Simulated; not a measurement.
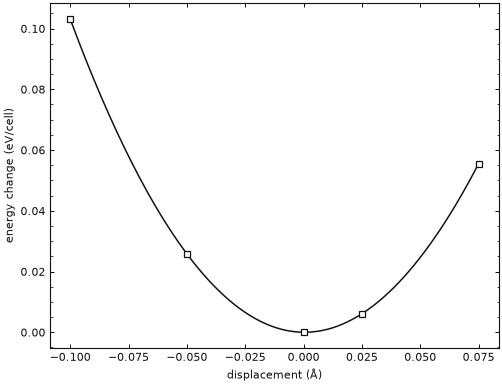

Plotted: energy change against displacement for W₂N₃, space group P6_3/mmc (No. 194).

The given structure:
```xyz
10
Lattice="2.8947 0.0000 0.0000 -1.4473 2.5069 0.0000 0.0000 0.0000 15.3046" Properties=species:S:1:pos:R:3 pbc="T T T"
W     1.4473    0.8356    2.3668
W     0.0000    1.6713   12.9378
W     0.0000    1.6713   10.0191
W     1.4473    0.8356    5.2855
N     1.4473    0.8356   14.0530
N     0.0000    1.6713    1.2516
N     0.0000    1.6713    6.4007
N     1.4473    0.8356    8.9038
N     1.4473    0.8356   11.4784
N     0.0000    1.6713    3.8261
```

Computed with an electronic-structure code: one atom of a crystal moved along a line, all else fixed, by plane-wave density functional theory with PAW datasets, free energies less that of the undisturbed cell, pressure positive in compression; scalar-relativistic. Level: PBE with D3(BJ), no spin polarisation.

```
       setting                                          value
   wave cutoff                                         420 eV
        k mesh                                        18×18×4
   occupations                                       Gaussian
smearing width                                        0.15 eV
       k shift                         (0, 0, 0) (mesh steps)
         start                                        relaxed
    moved atom                                              1
     direction  (0, -0.8318, -0.5551) (Cartesian unit vector)
```

From this curve and the settings, what does the calculation give for the force along the direction (sum over moved atoms) and pressure at the same points?

The force along the direction (sum over moved atoms) falls from 2.08 eV/Å at displacement −0.100 Å to −1.47 eV/Å at 0.075 Å, and changes sign near 0.000 Å. The pressure goes from 0.093 GPa at displacement −0.100 Å to 0.478 GPa at 0.075 Å, not monotonically, with a low of −0.072 GPa at −0.050 Å, and changes sign near −0.072 Å and 0.006 Å.

```
displacement (Å)  force along the direction (sum over moved atoms) (eV/Å)  pressure (GPa)
          -0.100                                                     2.08           0.093
          -0.050                                                     1.02          -0.072
           0.000                                                     0.01          -0.025
           0.025                                                    -0.50           0.084
           0.075                                                    -1.47           0.478
```

Cost: 5 of the runs behind this (PBE+D3(BJ) single point; inputs of 10 atoms) took 52 s to 2.5 min of wall time each (median 1.7 min), on 2 threads of Arm Neoverse V1 or Intel Xeon at 2.5 GHz (Skylake/Cascade Lake). Launch command: `dft run input.yaml --threads 2 --pin off --max-ram 5120MiB --backend cpu --events-out ev --progress --plain --runs-dir out`. The hosts were shared with other jobs. The program was a development build.
